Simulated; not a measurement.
Consider Zr7CrO16 (cell charge −1, with a compensating background) (cell with a defect).

Input

```
crystal:
  lattice:
    - [0.0, 5.07, 5.07]
    - [5.07, 0.0, 5.07]
    - [5.07, 5.07, 0.0]
  atoms:
    - { symbol: Cr, position: [0.0, 0.0, 0.0167362552], spin: 3.0 }
    - { symbol: Zr, position: [0.0, 0.0, 0.5] }
    - { symbol: Zr, position: [0.0, 0.5, 0.0] }
    - { symbol: Zr, position: [0.0, 0.5, 0.5] }
    - { symbol: Zr, position: [0.5, 0.0, 0.0] }
    - { symbol: Zr, position: [0.5, 0.0, 0.5] }
    - { symbol: Zr, position: [0.5, 0.5, 0.0] }
    - { symbol: Zr, position: [0.5, 0.5, 0.5] }
    - { symbol: O, position: [0.125, 0.125, 0.125] }
    - { symbol: O, position: [0.125, 0.125, 0.625] }
    - { symbol: O, position: [0.125, 0.625, 0.125] }
    - { symbol: O, position: [0.125, 0.625, 0.625] }
    - { symbol: O, position: [0.625, 0.125, 0.125] }
    - { symbol: O, position: [0.625, 0.125, 0.625] }
    - { symbol: O, position: [0.625, 0.625, 0.125] }
    - { symbol: O, position: [0.625, 0.625, 0.625] }
    - { symbol: O, position: [0.375, 0.375, 0.375] }
    - { symbol: O, position: [0.375, 0.375, 0.875] }
    - { symbol: O, position: [0.375, 0.875, 0.375] }
    - { symbol: O, position: [0.375, 0.875, 0.875] }
    - { symbol: O, position: [0.875, 0.375, 0.375] }
    - { symbol: O, position: [0.875, 0.375, 0.875] }
    - { symbol: O, position: [0.875, 0.875, 0.375] }
    - { symbol: O, position: [0.875, 0.875, 0.875] }
magnetization:
  spin_polarized: true
total_charge: -1
kpoints:
  mp_grid: { grid: [3, 3, 3] }
scf:
  occupations: { method: fermi_dirac, width: 0.01 }
hamiltonian:
  xc: pbe
  pseudopotentials: { kind: paw }
output:
  forces: true
  stress: true
  populations: true
  efg:
    quadrupole_moments_barn: { Cr: -0.15, Zr: -0.176, O: -0.02558 }
    contact_densities: true
  write_density: true
  write_potential: true
  elf: true
  volumetric_format: npy
relax:
  f_tol: 0.03
  max_steps: 40
```

Command:

```sh
dft run input.yaml --threads 4 --pin off --max-ram 8192MiB --backend cpu --events-out ev --progress --plain --runs-dir out
```

The fields are those of the relaxed geometry.

Spin-polarised.

The calculation used an electronic-structure code, DFT, PBE, plane-wave PAW, default files, scalar-relativistic.

Q: What will maps of the valence pseudo-density, electron localisation function and spin density show?

A: Cr–O (2.11 Å): ρ is about 0.47 e/Å³ halfway; the ELF peaks at about 0.85 in the valence shell of O, 0.7 Å from its nucleus, and is about 0.20 at the midpoint (no localised pair shows between them).
Zr–O (2.18 Å): the density is about 0.57 e/Å³ at the midpoint; the ELF peaks at about 0.85 in the valence shell of O, 0.6 Å from its nucleus, and drops to about 0.20 between the two atoms: no localised pair shows between them.
Zr–O (2.18 Å): the density is about 0.57 e/Å³ at the midpoint; the ELF peaks at about 0.85 in the valence shell of O, 0.6 Å from its nucleus, and drops to about 0.20 between the two atoms (no shared electron pair shows on this line).
Zr–O (2.21 Å): the density is about 0.52 e/Å³ at the midpoint; the ELF peaks at about 0.85 in the valence shell of O, 0.6 Å from its nucleus, and drops to about 0.20 between the two atoms; no shared electron pair shows on this line.
The spin density sits on Cr: +2.6 μB in one cell of 24 atoms: a single local moment. The cell of the calculation (24 atoms) carries 3.0 μB of net spin moment.

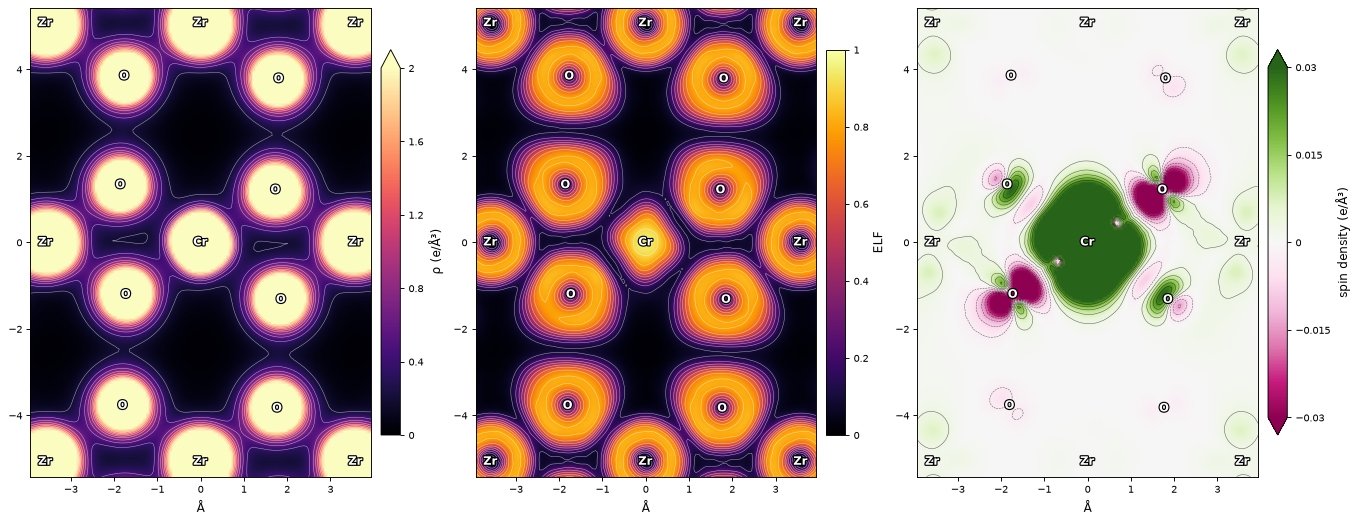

Computed valence pseudo-density, electron localisation function and spin density on the (101̄) plane of the calculation cell, in this order. 

Core electrons are frozen (PAW), and the valence fields are smoothed inside the atomic spheres.

A run of the calculation behind this (24 atoms in its input) took 2 min (wall time) on 4 threads of Arm Neoverse V2, with a peak memory of 1.4 GiB. The host was shared, so the time is rough. The program was a development build.
